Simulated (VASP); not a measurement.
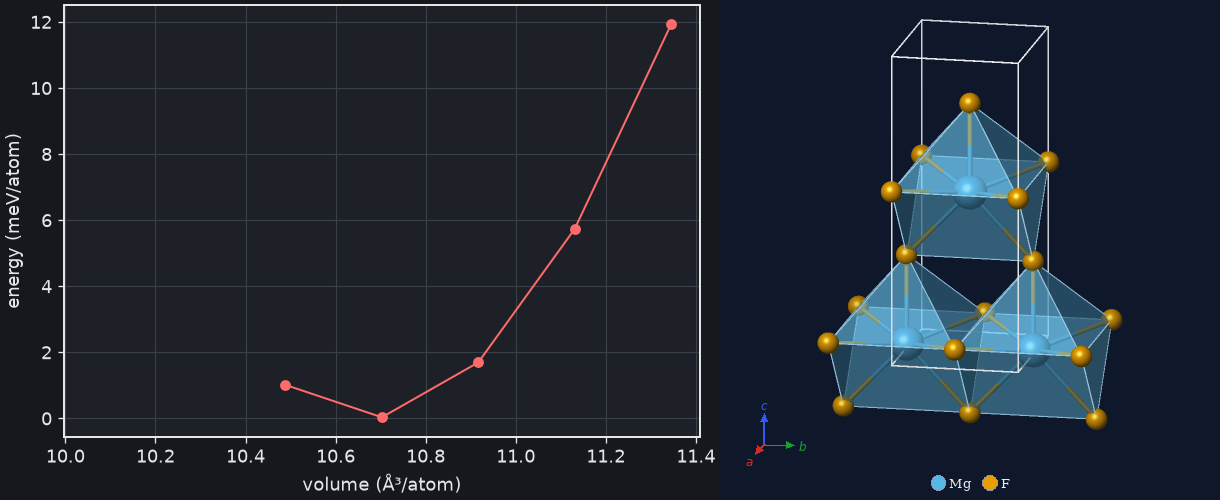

The picture above shows the energy against volume for MgF₂, space group Amm2 (No. 38). The conventional cell is drawn beside the plot.

Cell as given: a = 3.245 Å, b = 3.771 Å, c = 3.771 Å, α = 44.09°, β = 90.00°, γ = 90.00°; 3 atoms.

Method: plane-wave DFT, no spin polarisation; energies at scaled volumes of the given cell, shape and fractions fixed, counted from the fit's minimum, third-order Birch-Murnaghan fit (VASP 6.6.1). Level: PBE.

k mesh 8×10×10; occupations Fermi–Dirac; smearing width 0.05 eV; potentials VASP PAW PBE potentials, recommended; wave cutoff 520 eV.

The points at volume 10.06 Å³/atom and 10.27 Å³/atom are left out of the plot. What values does the calculation give there?

| volume (Å³/atom) | energy (meV/atom) |
| --- | --- |
| 10.06 | 12.16 |
| 10.27 | 4.95 |

Limits of the calculation: the atomic fractions, and in a volume scan the shape, are frozen while scaling, which makes layered, chain and framework solids too stiff.

Wall-clock times with 3 atoms in the input: PBE equation of state (7 runs), 23 s to 3 min each; PBE single point, 24 s. They ran on one MPI rank of Intel Xeon 6975P-C (Granite Rapids). The times give a sense of scale, and aren't a controlled comparison. The hosts were shared, so the times are rough.
